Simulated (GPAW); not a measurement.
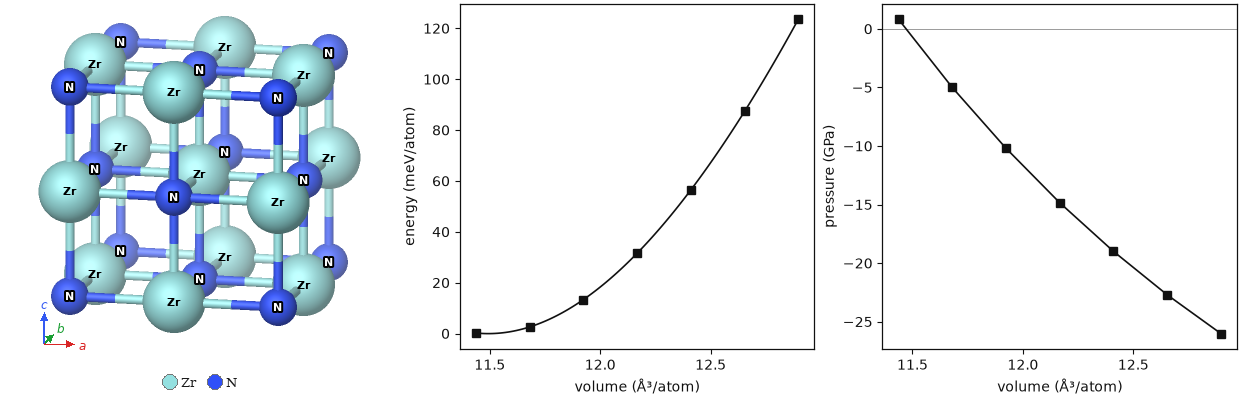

The figure shows the energy and pressure against volume for ZrN, space group Fm-3m (No. 225). The conventional cell is drawn beside the plot.

Structure:
```
Zr N
1.0
     3.25269    0.00000    0.00000
     1.62635    2.81691    0.00000
     1.62635    0.93897    2.65581
Zr N
1 1
Cartesian
  3.2527 1.8779 1.3279
  0.0000 0.0000 0.0000
```

How it was computed, with GPAW 26.7.0: PAW DFT in plane waves, on a grid or in atomic orbitals, no spin polarisation; energies at scaled volumes of the given cell, shape and fractions fixed, counted from the fit's minimum, third-order Birch-Murnaghan fit. Level: LDA.

```csv
setting,value
k mesh,8×8×8
occupations,Fermi–Dirac
smearing width,0.05 eV
potentials,GPAW PAW data sets (gpaw data 1.2.1)
wave cutoff,800 eV
program settings,basis pw
```

Give the fitted equation-of-state parameters.

Answer. A third-order Birch–Murnaghan fit gives V0 = 11.49 Å³/atom, B0 = 283 GPa and B′ = 4.3.

Read off the course of the pressure.

Answer. It falls from 0.81 GPa at volume 11.44 Å³/atom to −26.02 GPa at 12.90 Å³/atom, and changes sign near 11.47 Å³/atom.

The computed values:

```csv
volume (Å³/atom),energy (meV/atom),pressure (GPa)
11.44,0,0.81
11.68,3,-5.01
11.92,13,-10.20
12.17,32,-14.85
12.41,56,-19.00
12.65,87,-22.71
12.90,123,-26.02
```

The LDA equation of state behind this (2 atoms in its input) took 1.7 min of wall time on one thread of Arm Neoverse V2. The host was shared, so the time is rough.
